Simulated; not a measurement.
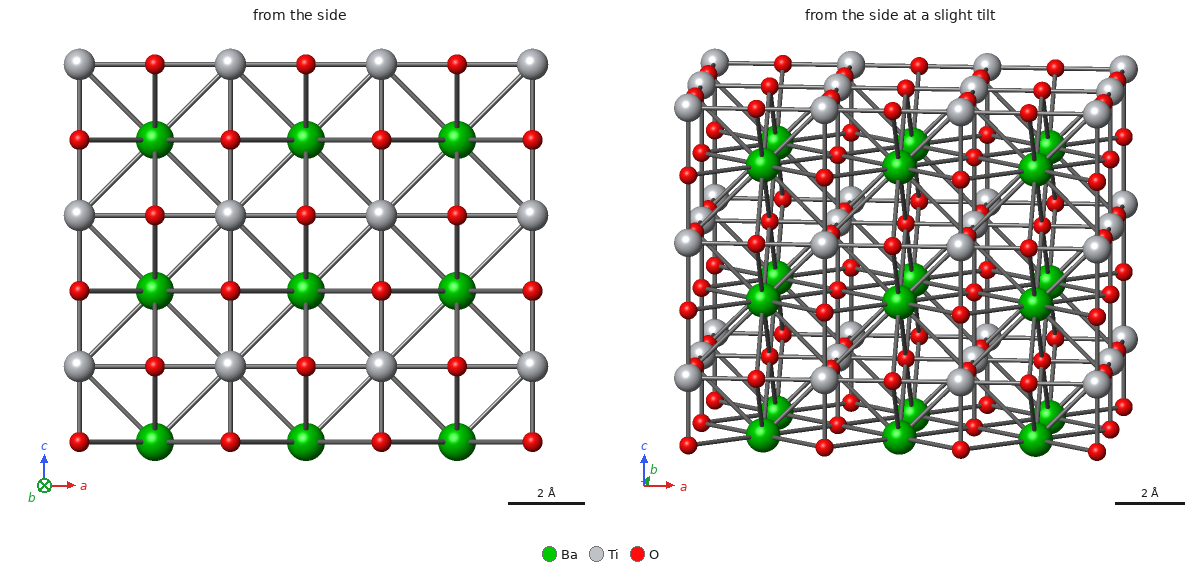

A ball-and-stick picture of a periodic slab, seen from the side and from the side at a slight tilt. The surface normal points up in side views; the vacuum is left out. 3×2 cells are drawn in the plane, with atoms at the edges repeated.

The cell holds 3 Ba, 3 Ti, 9 O.

Name the terminations.

Answer. The top face ends in O and Ti, the bottom face in Ba and O. The faces differ, so the slab can carry a dipole.

What is the thickness of the slab?

Answer. About 10 Å from the lowest to the highest atom.

What is the order of the atomic planes, starting from the top?

Answer. Six planes: TiO2 / BaO / TiO2 / BaO / TiO2 / BaO.

The model was built from a structure as deposited in the Crystallography Open Database. The crystal was then opened or pressed together across a cut. The program was used for an electronic-structure calculation on it.

At this level of theory the run's own cell isn't at rest (forces up to 2.7 eV/Å), so its distances can differ from those at equilibrium, the more so the softer the solid.

Time and hardware: the r2SCAN+U single point behind this (15 atoms in its input) took 68 s of wall time on 2 threads of Arm Neoverse V2, with a peak memory of 1.5 GiB. The host was shared with other jobs. The program was a development build.
